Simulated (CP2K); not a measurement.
**Energy of ZrO$_{2}$ along an even scaling of the cell**

System: ZrO$_{2}$ (Fm-3m, 3 atoms in the cell).
Method: Kohn-Sham DFT of a periodic cell, LDA, GTH-PADE with UZH-TZVP basis, no spin polarisation (CP2K 2026.2).

The 6 runs differ only in the geometry, by an even scaling of the cell at fixed fractional positions. The structure derives from a Materials Project entry.

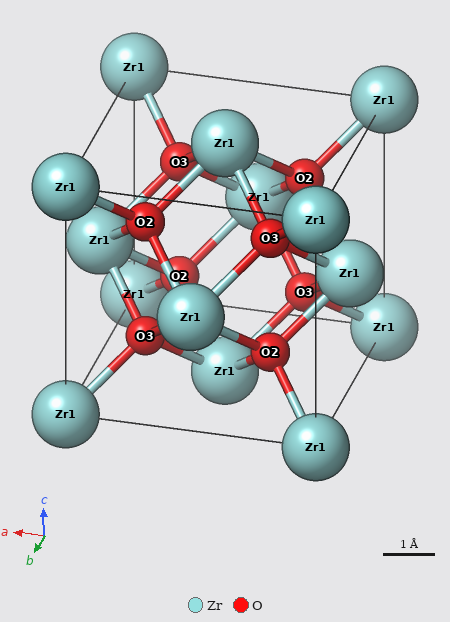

Figure 1. The structure of run 4 (ball-and-stick view of the cell 4 times as large as that of the calculation, set on its symmetry axes, seen at an oblique angle; atoms are numbered from 1 in the order of the input). An atom can appear more than once, as a periodic image.

**Input of run 4**
```
&GLOBAL
  PROJECT zro2_eos
  RUN_TYPE ENERGY_FORCE
  PRINT_LEVEL LOW
&END GLOBAL
&FORCE_EVAL
  METHOD QS
  STRESS_TENSOR ANALYTICAL
  &DFT
    BASIS_SET_FILE_NAME BASIS_MOLOPT_UZH
    POTENTIAL_FILE_NAME GTH_POTENTIALS
    WFN_RESTART_FILE_NAME previous-RESTART.kp
    &MGRID
      CUTOFF 600
      REL_CUTOFF 60
      NGRIDS 4
    &END MGRID
    &QS
      METHOD GPW
      EPS_DEFAULT 1.0E-9
    &END QS
    &KPOINTS
      SCHEME MONKHORST-PACK 9 9 9
      GAMMA_CENTERED T
      SYMMETRY T
      SYMMETRY_BACKEND SPGLIB
    &END KPOINTS
    &SCF
      SCF_GUESS RESTART
      EPS_SCF 1.0E-6
      MAX_SCF 100
      ADDED_MOS 15
      CHOLESKY OFF
      EPS_EIGVAL 1.0E-7
      &DIAGONALIZATION ON
        ALGORITHM STANDARD
      &END DIAGONALIZATION
      &MIXING ON
        METHOD BROYDEN_MIXING
        ALPHA 0.4
        BETA 1.5
        NBUFFER 8
      &END MIXING
      &SMEAR ON
        METHOD FERMI_DIRAC
        ELECTRONIC_TEMPERATURE 580.23
      &END SMEAR
    &END SCF
    &XC
      &XC_FUNCTIONAL
        &LDA_X
        &END LDA_X
        &LDA_C_PW
        &END LDA_C_PW
      &END XC_FUNCTIONAL
    &END XC
    &PRINT
      &KPOINTS ON
      &END KPOINTS
      &MULLIKEN ON
      &END MULLIKEN
      &MO ON
        ENERGIES T
        OCCUPATION_NUMBERS T
        &EACH
          QS_SCF 0
        &END EACH
        ADD_LAST NUMERIC
      &END MO
    &END PRINT
  &END DFT
  &SUBSYS
    &CELL
      A 3.6231132996 0.0000000000 0.0000000000
      B 1.8115566498 3.1377081582 0.0000000000
      C 1.8115566498 1.0459027194 2.9582596214
      PERIODIC XYZ
    &END CELL
    &COORD
      SCALED
      Zr  0.0000000000 0.0000000000 0.0000000000
      O   0.7500000000 0.7500000000 0.7500000000
      O   0.2500000000 0.2500000000 0.2500000000
    &END COORD
    &KIND Zr
      BASIS_SET TZVP-MOLOPT-PBE-GTH-q12
      POTENTIAL GTH-PADE-q12
    &END KIND
    &KIND O
      BASIS_SET TZVP-MOLOPT-PBE-GTH-q6
      POTENTIAL GTH-PADE-q6
    &END KIND
    &PRINT
      &ATOMIC_COORDINATES ON
      &END ATOMIC_COORDINATES
      &CELL ON
      &END CELL
    &END PRINT
  &END SUBSYS
  &PRINT
    &FORCES ON
    &END FORCES
    &STRESS_TENSOR ON
    &END STRESS_TENSOR
  &END PRINT
&END FORCE_EVAL
```

Command:
```bash
OMP_NUM_THREADS=1 cp2k.psmp -i zro2_eos.inp -o zro2_eos.out
```

Run 3 differs from it as follows:
```diff
-      A 3.6231132996 0.0000000000 0.0000000000
-      B 1.8115566498 3.1377081582 0.0000000000
-      C 1.8115566498 1.0459027194 2.9582596214
+      A 3.5751193929 0.0000000000 0.0000000000
+      B 1.7875596965 3.0961442157 0.0000000000
+      C 1.7875596965 1.0320480719 2.9190727607
```

**Results, with one run withheld**

| run | volume per atom (Å³) | free energy per atom, from the lowest run given (meV) | pressure (GPa) | gap on the mesh (eV) |
| --- | --- | --- | --- | --- |
| 1 | 10.331 | 5.11 | 6.80 | 3.44 |
| 2 | 10.551 | 0.00 | 0.76 | 3.39 |
| 3 | 10.770 | ? | ? | ? |
| 4 | 11.210 | 28.62 | −13.88 | 3.23 |
| 5 | 11.430 | 50.39 | −17.80 | 3.17 |
| 6 | 11.650 | 77.10 | −21.30 | 3.12 |

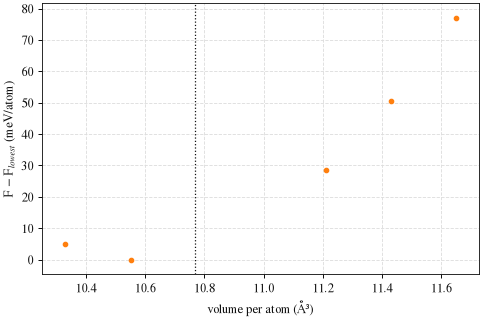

Figure 2. Free energy per atom of the runs given; the dotted line marks run 3.

Estimate the energy of run 3 from the others.

A cubic polynomial in V^(−2/3) (the Birch–Murnaghan form), fitted to the 5 runs given, misses them by at most 0.03 meV per atom. With x = V^(−2/3) − 0.20200 Å⁻², it reads F = 14.049 − 5119.5 x + 4.6105e+05 x² + 5.2804e+05 x³ (meV per atom). At run 3 it gives 2.74 meV per atom, and the run itself gives 2.73. The slope of the fit gives a pressure −dF/dV of −4.66 GPa there, and the run prints −4.66 GPa. The fit has its minimum at 10.580 Å³ per atom, where V d²F/dV² gives 272 GPa: the bulk modulus at this level, since symmetry fixes the shape and the positions. The gap on the mesh goes, without turning, from 3.44 eV in run 1 to 3.12 eV in run 6; run 3 has 3.34 eV. These are gaps of this functional on this mesh, which can miss the band edges; they aren't the measured gap.

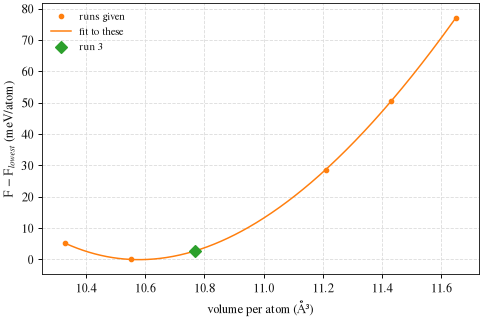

Figure 3. The fit and the withheld run.

**Some lines of the output (run 3)**
```
[...]
 MO| E(Fermi):            0.412352 a.u.         11.220676 eV
 MO| Band gap:            0.208309 a.u.          5.668388 eV
 MO| Band gap:            0.201409 a.u.          5.480626 eV
 MO| Band gap:            0.197315 a.u.          5.369211 eV
 MO| Band gap:            0.179931 a.u.          4.896158 eV
 MO| Band gap:            0.147895 a.u.          4.024415 eV
 MO| Band gap:            0.164643 a.u.          4.480152 eV
 MO| Band gap:            0.189368 a.u.          5.152977 eV
 MO| Band gap:            0.193233 a.u.          5.258145 eV
 MO| Band gap:            0.177825 a.u.          4.838863 eV
 MO| Band gap:            0.170269 a.u.          4.633268 eV
 MO| Band gap:            0.180962 a.u.          4.924218 eV
 MO| Band gap:            0.158096 a.u.          4.302006 eV
 MO| Band gap:            0.160135 a.u.          4.357498 eV
```

Time and hardware: 6 timed runs behind this (LDA single point; inputs of 3 atoms) took 3.4 to 4.3 min of wall time each (median 3.9 min), on one thread of AMD EPYC 7571. The hosts were shared with other jobs.
